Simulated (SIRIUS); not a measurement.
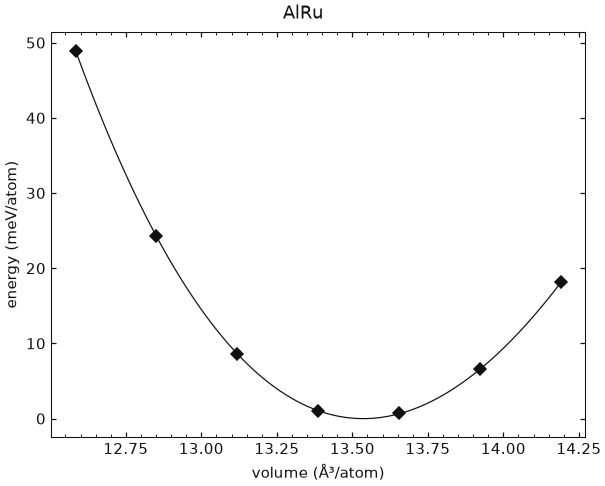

Plotted: energy against volume for AlRu, space group Pm-3m (No. 221).

Starting cell:
```
Ru Al
1.0
     2.99160    0.00000    0.00000
     0.00000    2.99160    0.00000
     0.00000    0.00000    2.99160
Ru Al
1 1
Direct
  0.50000 0.50000 0.50000
  0.00000 0.00000 0.00000
```

How it was computed, with SIRIUS 7.12.0: all-electron LAPW DFT, no spin polarisation; energies at scaled volumes of the given cell, shape and fractions fixed, counted from the fit's minimum, third-order Birch-Murnaghan fit. Level: PBE.

k mesh 9×9×9; occupations Fermi–Dirac; smearing width 0.05 eV; potentials all electron FP LAPW; program settings basis apw+lo standard, gk cutoff 3.55 1/bohr, pw cutoff 20 1/bohr.

This calculation gives: equilibrium volume 13.54 Å³/atom and bulk modulus 202 GPa.

Now Ru is replaced by Ni on all its sites, which gives AlNi in the same structure. The second calculation uses smearing width 0.02 eV and occupations Gaussian. Predict the effect.

The equilibrium volume falls from 13.54 to 12.09 Å³/atom (−11 %) and the bulk modulus falls from 202 to 160 GPa (−21 %).

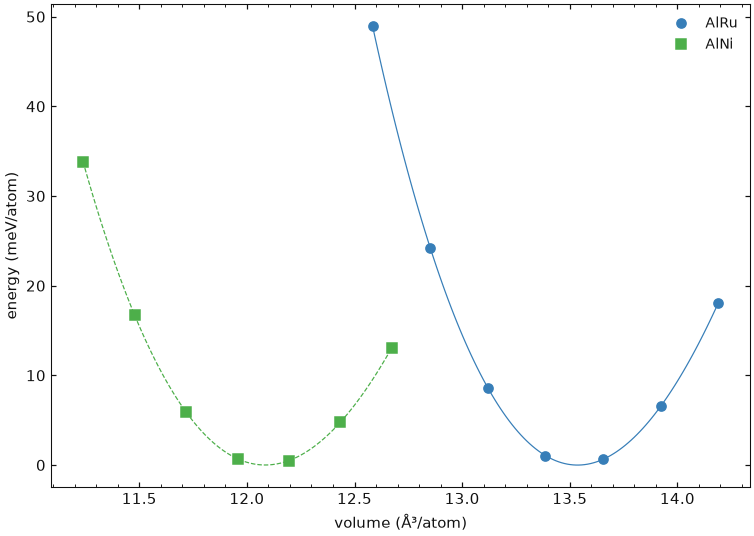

The two results together.

For AlNi, limits of the calculation: spin polarisation left out, magnetic elements.

V0 and the bulk modulus come from third-order Birch–Murnaghan fits.

Cost: of two timed runs behind this (PBE equation of state; inputs of 2 atoms), the shorter took 4.2 min of wall time and the longer 5 min, on one thread of Arm Neoverse V1. The hosts were shared, so the times are rough.
